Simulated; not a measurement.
Run report: Li3Sb, band-structure calculation (part 2 of 2)

Li3Sb (Fm-3m, 4 atoms in the cell); DFT, HSE06 with spin-orbit coupling, plane waves, PAW; cutoff 420 eV, 4×4×4 k-mesh, Fermi–Dirac smearing of 0.02 eV. The structure derives from an entry of the Crystallography Open Database. The geometry comes from this level: r2SCAN.

Geometry of the input (Å; fractional positions):
```
0.0000  3.2715  3.2715
3.2715  0.0000  3.2715
3.2715  3.2715  0.0000
Li 0.2500  0.2500  0.2500
Li 0.7500  0.7500  0.7500
Li 0.5000  0.5000  0.5000
Sb 0.0000  0.0000  0.0000
```

**File rho_z.tsv**
```
# z_ang	rho[e/angstrom^3]	m_x[e/angstrom^3]	m_y[e/angstrom^3]	m_z[e/angstrom^3]	m_norm[e/angstrom^3]
# format = dft-planar-average/11
# lattice	0.000000000	3.271463431	3.271463431
# lattice	3.271463431	0.000000000	3.271463431
# lattice	3.271463431	3.271463431	0.000000000
# sites	4
# site	3	1.635731716	1.635731716	1.635731716
# site	3	4.907195147	4.907195147	4.907195147
# site	3	3.271463431	3.271463431	3.271463431
# site	51	0.000000000	0.000000000	0.000000000
0.000000	8.506042e-1	0.000000e0	0.000000e0	0.000000e0	0.000000e0
0.144580	7.983865e-1	0.000000e0	0.000000e0	0.000000e0	0.000000e0
0.289159	6.657418e-1	0.000000e0	0.000000e0	0.000000e0	0.000000e0
0.433739	5.088744e-1	0.000000e0	0.000000e0	0.000000e0	0.000000e0
0.578318	3.842586e-1	0.000000e0	0.000000e0	0.000000e0	0.000000e0
0.722898	3.217954e-1	0.000000e0	0.000000e0	0.000000e0	0.000000e0
0.867478	3.139972e-1	0.000000e0	0.000000e0	0.000000e0	0.000000e0
1.012057	3.262488e-1	0.000000e0	0.000000e0	0.000000e0	0.000000e0
1.156637	3.205900e-1	0.000000e0	0.000000e0	0.000000e0	0.000000e0
1.301217	2.792914e-1	0.000000e0	0.000000e0	0.000000e0	0.000000e0
1.445796	2.130717e-1	0.000000e0	0.000000e0	0.000000e0	0.000000e0
1.590376	1.502361e-1	0.000000e0	0.000000e0	0.000000e0	0.000000e0
1.734955	1.194081e-1	0.000000e0	0.000000e0	0.000000e0	0.000000e0
1.879535	1.327133e-1	0.000000e0	0.000000e0	0.000000e0	0.000000e0
2.024115	1.774259e-1	0.000000e0	0.000000e0	0.000000e0	0.000000e0
2.168694	2.243125e-1	0.000000e0	0.000000e0	0.000000e0	0.000000e0
2.313274	2.441262e-1	0.000000e0	0.000000e0	0.000000e0	0.000000e0
2.457854	2.243125e-1	0.000000e0	0.000000e0	0.000000e0	0.000000e0
2.602433	1.774259e-1	0.000000e0	0.000000e0	0.000000e0	0.000000e0
2.747013	1.327133e-1	0.000000e0	0.000000e0	0.000000e0	0.000000e0
2.891592	1.194081e-1	0.000000e0	0.000000e0	0.000000e0	0.000000e0
3.036172	1.502361e-1	0.000000e0	0.000000e0	0.000000e0	0.000000e0
3.180752	2.130717e-1	0.000000e0	0.000000e0	0.000000e0	0.000000e0
3.325331	2.792914e-1	0.000000e0	0.000000e0	0.000000e0	0.000000e0
3.469911	3.205900e-1	0.000000e0	0.000000e0	0.000000e0	0.000000e0
3.614491	3.262488e-1	0.000000e0	0.000000e0	0.000000e0	0.000000e0
3.759070	3.139972e-1	0.000000e0	0.000000e0	0.000000e0	0.000000e0
3.903650	3.217954e-1	0.000000e0	0.000000e0	0.000000e0	0.000000e0
4.048229	3.842586e-1	0.000000e0	0.000000e0	0.000000e0	0.000000e0
4.192809	5.088744e-1	0.000000e0	0.000000e0	0.000000e0	0.000000e0
4.337389	6.657418e-1	0.000000e0	0.000000e0	0.000000e0	0.000000e0
4.481968	7.983865e-1	0.000000e0	0.000000e0	0.000000e0	0.000000e0
```

**File v_z.tsv**
```
# z_ang	v_es[eV]	v_tot[eV]	b_x[eV]	b_y[eV]	b_z[eV]
# format = dft-planar-average/11
# xc	hse06
# density_cutoff_ev	1680
# datasets	Li=:simpson_from_first_knot:soft:fock	Sb=:simpson_from_first_knot:soft:fock:shift=0
# lattice	0.000000000	3.271463431	3.271463431
# lattice	3.271463431	0.000000000	3.271463431
# lattice	3.271463431	3.271463431	0.000000000
# sites	4
# site	3	1.635731716	1.635731716	1.635731716
# site	3	4.907195147	4.907195147	4.907195147
# site	3	3.271463431	3.271463431	3.271463431
# site	51	0.000000000	0.000000000	0.000000000
0.000000	1.563334e0	-6.815411e0	0.000000e0	0.000000e0	0.000000e0
0.144580	1.590255e0	-6.729137e0	0.000000e0	0.000000e0	0.000000e0
0.289159	1.611882e0	-6.588360e0	0.000000e0	0.000000e0	0.000000e0
0.433739	1.584057e0	-6.478686e0	0.000000e0	0.000000e0	0.000000e0
0.578318	1.577235e0	-6.317244e0	0.000000e0	0.000000e0	0.000000e0
0.722898	1.680496e0	-6.039920e0	0.000000e0	0.000000e0	0.000000e0
0.867478	1.935193e0	-5.606098e0	0.000000e0	0.000000e0	0.000000e0
1.012057	2.349096e0	-4.997230e0	0.000000e0	0.000000e0	0.000000e0
1.156637	2.878102e0	-4.249897e0	0.000000e0	0.000000e0	0.000000e0
1.301217	3.442806e0	-3.420224e0	0.000000e0	0.000000e0	0.000000e0
1.445796	3.902681e0	-2.694104e0	0.000000e0	0.000000e0	0.000000e0
1.590376	4.164710e0	-2.214827e0	0.000000e0	0.000000e0	0.000000e0
1.734955	4.286371e0	-1.916258e0	0.000000e0	0.000000e0	0.000000e0
1.879535	4.323764e0	-1.782837e0	0.000000e0	0.000000e0	0.000000e0
2.024115	4.273373e0	-1.837097e0	0.000000e0	0.000000e0	0.000000e0
2.168694	4.150176e0	-1.981128e0	0.000000e0	0.000000e0	0.000000e0
2.313274	4.079313e0	-2.052847e0	0.000000e0	0.000000e0	0.000000e0
2.457854	4.150176e0	-1.981128e0	0.000000e0	0.000000e0	0.000000e0
2.602433	4.273373e0	-1.837097e0	0.000000e0	0.000000e0	0.000000e0
2.747013	4.323764e0	-1.782837e0	0.000000e0	0.000000e0	0.000000e0
2.891592	4.286371e0	-1.916258e0	0.000000e0	0.000000e0	0.000000e0
3.036172	4.164710e0	-2.214827e0	0.000000e0	0.000000e0	0.000000e0
3.180752	3.902681e0	-2.694104e0	0.000000e0	0.000000e0	0.000000e0
3.325331	3.442806e0	-3.420224e0	0.000000e0	0.000000e0	0.000000e0
3.469911	2.878102e0	-4.249897e0	0.000000e0	0.000000e0	0.000000e0
3.614491	2.349096e0	-4.997230e0	0.000000e0	0.000000e0	0.000000e0
3.759070	1.935193e0	-5.606098e0	0.000000e0	0.000000e0	0.000000e0
3.903650	1.680496e0	-6.039920e0	0.000000e0	0.000000e0	0.000000e0
4.048229	1.577235e0	-6.317244e0	0.000000e0	0.000000e0	0.000000e0
4.192809	1.584057e0	-6.478686e0	0.000000e0	0.000000e0	0.000000e0
4.337389	1.611882e0	-6.588360e0	0.000000e0	0.000000e0	0.000000e0
4.481968	1.590255e0	-6.729137e0	0.000000e0	0.000000e0	0.000000e0
```

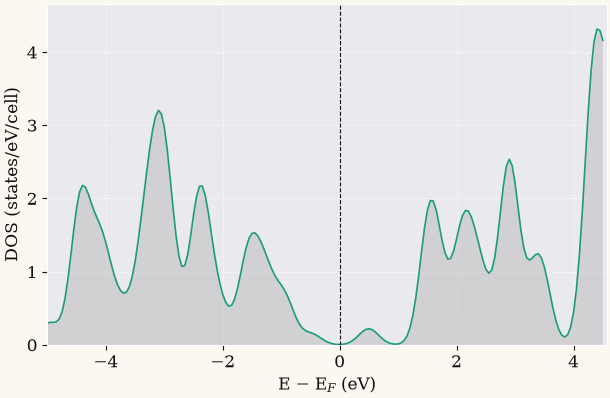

Fig. 1: Density of states (the curve is built from the levels of the k mesh with Gaussians 0.4 eV wide, which also blur the band edges), with energies from the Fermi level. Small ripples come from the finite k-point mesh.

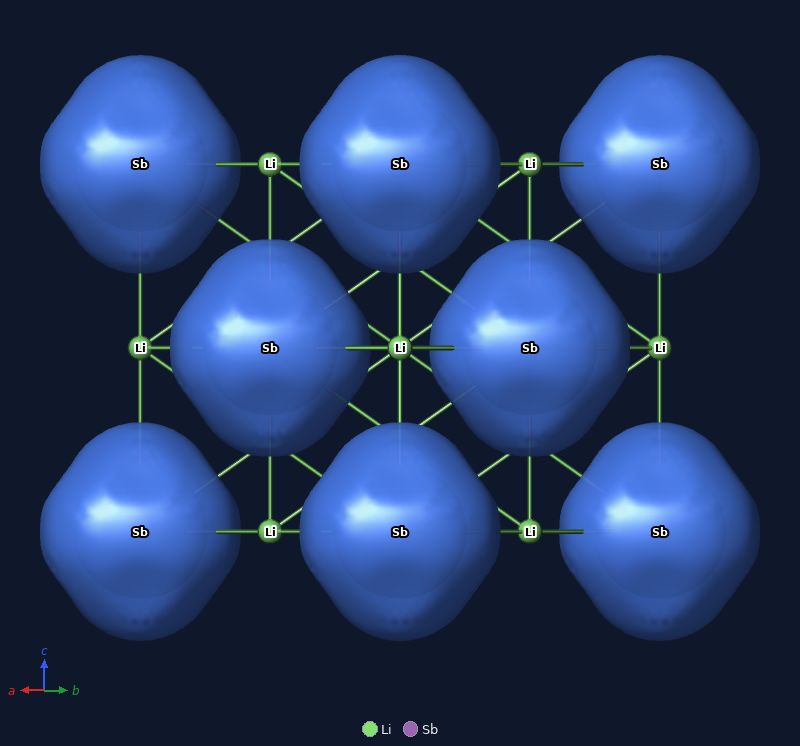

Fig. 2: Isosurface of the electron localisation function at 0.55 (blue), seen along [110]. Only the valence region is drawn (cores and ρ < 0.01 e/Å³ removed). Sticks mark near contacts. The outline is the cell set on symmetry axes. Along the contacts the grid gives the following. Li–Li (2.83 Å): the ELF is about 0.10 at the midpoint. Li–Sb (2.83 Å): the ELF is about 0.70 at the midpoint (ionic bonding with no shared pair). In a PAW calculation such maps are meaningful between the atoms, not at the nuclei.

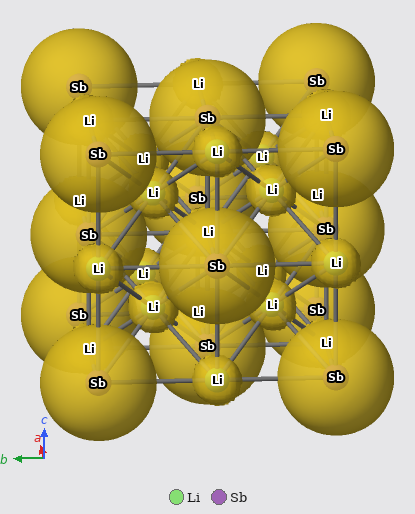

Fig. 3: Isosurface of the valence charge density (pseudo) at 0.15 e/Å³ (yellow), seen at an oblique angle. Sticks mark near contacts. The outline is the cell set on symmetry axes. At this value the density breaks into separate islands; it holds about 85 % of the electrons treated as valence (semicore included). It is pinched off along the Li–Li (2.83 Å), Li–Sb (2.83 Å) and Li–Sb (3.27 Å) contacts. On the grid the lowest density along these lines, outside the cores, is 0.04 e/Å³ (Li–Li, 2.83 Å), 0.1 e/Å³ (Li–Sb, 2.83 Å) and 0.06 e/Å³ (Li–Sb, 3.27 Å).

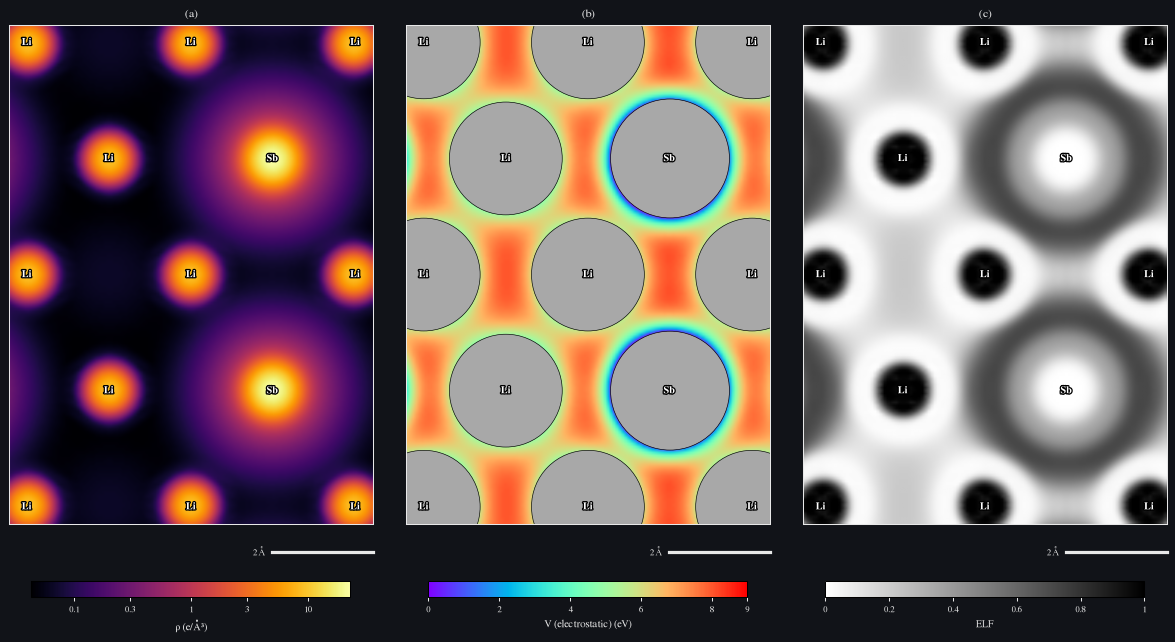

Fig. 4: (a) valence charge density (pseudo); (b) electrostatic potential energy of an electron; (c) electron localisation function on the (011) plane of the conventional cell. Grey discs, where drawn, cover atomic cores. The plane passes through Li and Sb nuclei. Li–Li (2.83 Å): ρ at the midpoint is about 0.05 e/Å³; the ELF is about 0.10 at the midpoint. Li–Sb (2.83 Å): ρ is about 0.22 e/Å³ halfway; the ELF is about 0.70 at the midpoint (ionic bonding with no shared pair). Li–Sb (3.27 Å): the density is about 0.14 e/Å³ at the midpoint; the ELF is about 0.70 at the midpoint (a largely ionic contact). Away from the nuclei the density in this plane falls to 0.04 e/Å³ at its lowest. The strong features right at Li lie inside the PAW spheres (semicore, d or f shells) and say nothing about bonding. Outside the cores the potential energy rises away from the atoms and is highest about 1.6 Å from the nearest atoms; outside the discs it spans about 8 eV, and its zero is arbitrary.

Timing: the run behind this (4 atoms in its input) took 2.1 min on 2 threads of Arm Neoverse V2. Launch command: `dft run input.yaml --threads 2 --pin off --max-ram 2211MiB --backend cpu --events-out ev --progress --plain --runs-dir out`. The host was shared with other jobs. The program was a development build.
